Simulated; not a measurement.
# SnS₂: geometry relaxation (part 2 of 2)

Continued. System: SnS₂ (6 atoms in the cell). Method: DFT, PBE, plane waves, PAW, no spin polarisation; cutoff 420 eV, 12×12×2 k-mesh, fixed occupations. The structure derives from a Materials Project entry. Some settings of this run were made unusual or wrong on purpose.

Geometry of the input (Å; fractional positions):
```
3.6776  0.0000  0.0000
-1.8388  3.1849  0.0000
0.0000  0.0000  13.8776
Sn 0.3333  0.6667  0.6250
Sn 0.6667  0.3333  0.1250
S  0.6667  0.3333  0.7308
S  0.3333  0.6667  0.2308
S  0.0000  0.0000  0.0192
S  0.0000  0.0000  0.5192
```

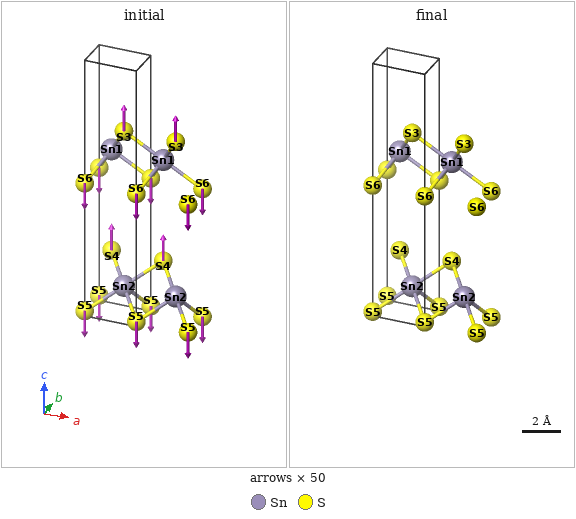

Figure 1. Before (left) and after (right) the relaxation, at one scale (ball-and-stick view of the cell of the calculation, repeated 2 × 1 × 1, seen slightly off an axis). The pink arrows give the displacements (without the part carried along by the change of the cell), magnified 50 times. The energy falls by 12.5 meV per cell of the calculation in 3 geometry steps. The largest force component goes from 0.2 to 0.00022 eV/Å. Pressure: 1.29 GPa at the start and 0.06 GPa at the end. The largest moves relative to the cell, 0.029 Å, are those of S3, S4, S5 and S6. Sn stays in place. The drawn cell changes at constant volume: a = b 3.678 → 3.701 Å (+0.6 %), c 13.878 → 13.700 Å (−1.3 %). Distances before and after: Sn1–S3 2.581 → 2.598 Å. The space group stays P6_3mc (No. 186). A last SCF at the same geometry on a re-selected plane-wave basis shifts the energy by next to nothing (0.0 meV per cell of the calculation). (Atoms are counted from 1 in the order of the input.)

```
basis re-selected at this cell: Δ(F+E_penalty+E_count) = -4.695e-5 eV, ΔP = -0.001 GPa vs the last step (what re-selecting the basis moved, of the pressure what is left beyond the Pulay correction that the steps carried, after the strain that the cell walked since its last selection, with what the two solves' SCF thresholds leave and, on support functions, any second-order correction that the steps lacked; it is no measure of the basis error at this ecutwfc). This SCF's stress stands 1.46e-3 GPa from its target on what of the cell is left free (relax.cell.stress_tol is 1.00e-2 GPa) and its largest allowed force component is 2.25e-4 eV/Å (relax.f_tol is 1.00e-3 eV/Å): within both
SCF converged after 6 iterations
Free energy (F): -15658.969565 eV
Harris-Foulkes:  -15658.969565 eV  (|F-HF|=1.82e-12)
Internal energy: -15658.969565 eV  (E = F + TS)
E sigma→0 (E₀):  -15658.969565 eV
Fermi energy:    4.171211 eV
--- Per-component energies (eV) ---
  E_band       = -346.390883
  E_kinetic    = 798.241495
  E_local      = -4246.508644  (includes V_loc(G=0)·N_el)
  E_nonlocal   = 53.695088
  E_hartree    = 2166.740301
  E_xc         = -1148.121988
  E_vxc        = -535.688503  (∫ρ·V_xc dr)
  E_paw        = -10686.248525  (= ΣΔE_a)
  E_vpaw       = -749.610921  (= ΣTr[D̂ρ^β])
  E_aug_tail   = 0.000006  (compensation charges beyond the density's cutoff)
  E_ewald      = -2596.767298
  E_smearing   = -0.000000  (= −TS)
  E_closure    = 0.000000  (closes the sum)
  Σ components = -15658.969565   (vs F -15658.969565, Δ=0.00e0)
--- Forces (eV/Å), atoms counted from 1 ---
  atom   1  Sn     0.00000000    -0.00000000     0.00003608
  atom   2  Sn    -0.00000000     0.00000000     0.00003608
  atom   3  S      0.00000000    -0.00000000    -0.00022478
  atom   4  S     -0.00000000     0.00000000    -0.00022478
  atom   5  S      0.00000000    -0.00000000     0.00018875
  atom   6  S     -0.00000000     0.00000000     0.00018875
  max |Σ_I F_I| component: 1.01e-7 eV/Å
--- Stress (GPa, compression-positive) ---
        0.056203       0.000000      -0.000000
        0.000000       0.056203       0.000000
       -0.000000       0.000000       0.054013
  P = ⅓ Tr σ = 0.0555 GPa (0.555 kbar)
--- Band table (eV; the first three rows and the last of 38) ---
  k-point 0: bands = ["-16.5758", "-16.5758", "-16.5758", "-16.5758", "-16.5399", "-16.5399", "-16.5167", "-16.5167", "-16.5167", "-16.5167", "-9.1049", "-9.0793", "-7.4249", "-7.3659", "-0.7805", "-0.5118", "3.0707", "3.6788", "3.6788", "3.6941", "3.6941", "3.7901", "4.0456", "4.0456", "4.0639", "4.0639", "6.2045", "6.8067", "7.9481", "7.9596", "9.5470", "9.5470"]
  k-point 1: bands = ["-16.5758", "-16.5758", "-16.5758", "-16.5758", "-16.5399", "-16.5399", "-16.5167", "-16.5167", "-16.5167", "-16.5167", "-9.0923", "-9.0923", "-7.3953", "-7.3953", "-0.6525", "-0.6525", "3.4086", "3.4086", "3.6862", "3.6862", "3.6862", "3.6862", "4.0549", "4.0549", "4.0549", "4.0549", "6.5330", "6.5330", "7.9546", "7.9546", "9.5583", "9.5583"]
  k-point 2: bands = ["-16.5793", "-16.5793", "-16.5720", "-16.5720", "-16.5371", "-16.5371", "-16.5193", "-16.5193", "-16.5166", "-16.5166", "-9.0313", "-9.0059", "-7.3721", "-7.3142", "-0.7911", "-0.5489", "3.0302", "3.1556", "3.1796", "3.4531", "3.4709", "3.7692", "3.7786", "3.8145", "4.1173", "4.1400", "6.5758", "7.0067", "8.3400", "8.3479", "9.3886", "9.5677"]
  k-point 37: bands = ["-16.5944", "-16.5944", "-16.5944", "-16.5944", "-16.5164", "-16.5164", "-16.5164", "-16.5164", "-16.4957", "-16.4957", "-6.8626", "-6.8626", "-6.8624", "-6.8624", "-2.6351", "-2.6351", "0.7316", "0.7316", "0.7320", "0.7320", "1.1511", "1.1511", "3.5867", "3.5867", "3.5867", "3.5867", "6.8079", "6.8079", "10.3221", "10.3221", "10.3344", "10.3344"]
--- Relaxed structure (4 steps of the walk, 4 accepted, 1 SCFs on fresh bases) ---
  F+E_penalty+E_count = -15658.96956457 eV   max|allowed force component| = 2.248e-4 eV/Å   (the final SCF, on the basis selected at the relaxed cell)
  cell:  # Å, volume = 162.5480 Å³
    - [3.7014198993784064, -2.905418060904175e-11, 3.434275864894659e-30]
    - [-1.8507099496640416, 3.205523662949468, -3.7873373845639576e-19]
    - [5.7135720162186896e-33, -1.650248416505484e-18, 13.699805588796874]
  atoms:
    - { symbol: Sn, position: [0.3333333333333333, 0.6666666666666666, 0.6250001475673437] }
    - { symbol: Sn, position: [0.6666666666666667, 0.33333333333333326, 0.12500014756734376] }
    - { symbol: S, position: [0.6666666666666667, 0.33333333333333326, 0.7329012354124976] }
    - { symbol: S, position: [0.3333333333333333, 0.6666666666666666, 0.23290123541249755] }
    - { symbol: S, position: [-8.503798656208633e-20, -1.7007597312647947e-19, 0.01710061702015877] }
    - { symbol: S, position: [-8.503798656207403e-20, -1.7007597312646207e-19, 0.5171006170201589] }
```

### Trajectory as extended XYZ (Å, eV, eV/Å), 5 frames, from step=1 to step=5
```
6
Lattice="3.6776 0.0000 0.0000 -1.8388 3.1849 0.0000 0.0000 0.0000 13.8776" Properties=species:S:1:pos:R:3:forces:R:3 step=1 energy=-15658.95697 pressure_GPa=1.29
Sn    0.0000    2.1233    8.6735    0.0000   0.0000  -0.0001
Sn    1.8388    1.0616    1.7347    0.0000   0.0000  -0.0001
S     1.8388    1.0616   10.1416    0.0000   0.0000   0.1956
S     0.0000    2.1233    3.2028    0.0000   0.0000   0.1956
S     0.0000    0.0000    0.2666    0.0000   0.0000  -0.1956
S     0.0000    0.0000    7.2054    0.0000   0.0000  -0.1956
6
Lattice="3.6919 0.0000 0.0000 -1.8460 3.1973 0.0000 0.0000 0.0000 13.7705" Properties=species:S:1:pos:R:3:forces:R:3 step=2 energy=-15658.96182 pressure_GPa=-0.40
Sn    0.0000    2.1315    8.6066    0.0000   0.0000   0.0002
Sn    1.8460    1.0658    1.7213    0.0000   0.0000   0.0002
S     1.8460    1.0658   10.1064    0.0000   0.0000  -0.1871
S     0.0000    2.1315    3.2211    0.0000   0.0000  -0.1871
S     0.0000    0.0000    0.2216    0.0000   0.0000   0.1870
S     0.0000    0.0000    7.1068    0.0000   0.0000   0.1870
6
Lattice="3.7017 0.0000 0.0000 -1.8508 3.2057 0.0000 0.0000 0.0000 13.6980" Properties=species:S:1:pos:R:3:forces:R:3 step=3 energy=-15658.96951 pressure_GPa=0.03
Sn    0.0000    2.1372    8.5612    0.0000   0.0000   0.0001
Sn    1.8508    1.0686    1.7122    0.0000   0.0000   0.0001
S     1.8508    1.0686   10.0399    0.0000   0.0000  -0.0056
S     0.0000    2.1372    3.1909    0.0000   0.0000  -0.0056
S     0.0000    0.0000    0.2336    0.0000   0.0000   0.0056
S     0.0000    0.0000    7.0826    0.0000   0.0000   0.0056
6
Lattice="3.7014 0.0000 0.0000 -1.8507 3.2055 0.0000 0.0000 0.0000 13.6998" Properties=species:S:1:pos:R:3:forces:R:3 step=4 energy=-15658.96952 pressure_GPa=0.06
Sn    0.0000    2.1370    8.5624    0.0000   0.0000   0.0000
Sn    1.8507    1.0685    1.7125    0.0000   0.0000   0.0000
S     1.8507    1.0685   10.0406    0.0000   0.0000  -0.0002
S     0.0000    2.1370    3.1907    0.0000   0.0000  -0.0002
S     0.0000    0.0000    0.2343    0.0000   0.0000   0.0002
S     0.0000    0.0000    7.0842    0.0000   0.0000   0.0002
6
Lattice="3.7014 0.0000 0.0000 -1.8507 3.2055 0.0000 0.0000 0.0000 13.6998" Properties=species:S:1:pos:R:3:forces:R:3 step=5 energy=-15658.96956 pressure_GPa=0.06
Sn    0.0000    2.1370    8.5624    0.0000   0.0000   0.0000
Sn    1.8507    1.0685    1.7125    0.0000   0.0000   0.0000
S     1.8507    1.0685   10.0406    0.0000   0.0000  -0.0002
S     0.0000    2.1370    3.1907    0.0000   0.0000  -0.0002
S     0.0000    0.0000    0.2343    0.0000   0.0000   0.0002
S     0.0000    0.0000    7.0842    0.0000   0.0000   0.0002
```

### Outcome

| quantity | value |
| --- | --- |
| outcome | converged |
| space group (tolerance 0.01 Å) | P6₃mc (186) |
| electrons treated | 52 |
| free energy | −15658.9696 eV |
| Fermi energy | 4.171 eV |
| gap on the k-point mesh | 1.49 eV |
| pressure | 0.06 GPa |
| final volume | 162.55 Å³ |
| largest force (length of the vector) at the end | under 0.001 eV/Å |
| final cell | a = 3.701 Å, b = 3.701 Å, c = 13.700 Å, α = 90.00°, β = 90.00°, γ = 120.00° |
| wall time | 20 s (CPU time 40 s) |
| peak memory | 0.51 GiB |

The input was spoiled on purpose: relaxation steps far too long (`relax.max_displacement`). It hardly changed the energy here: the run converged to that of the sound run within 1 meV per atom.

Hardware used for the timed run behind this: 2 threads of Intel Xeon 6975P-C (Granite Rapids). The host was shared with other jobs. The program was a development build.
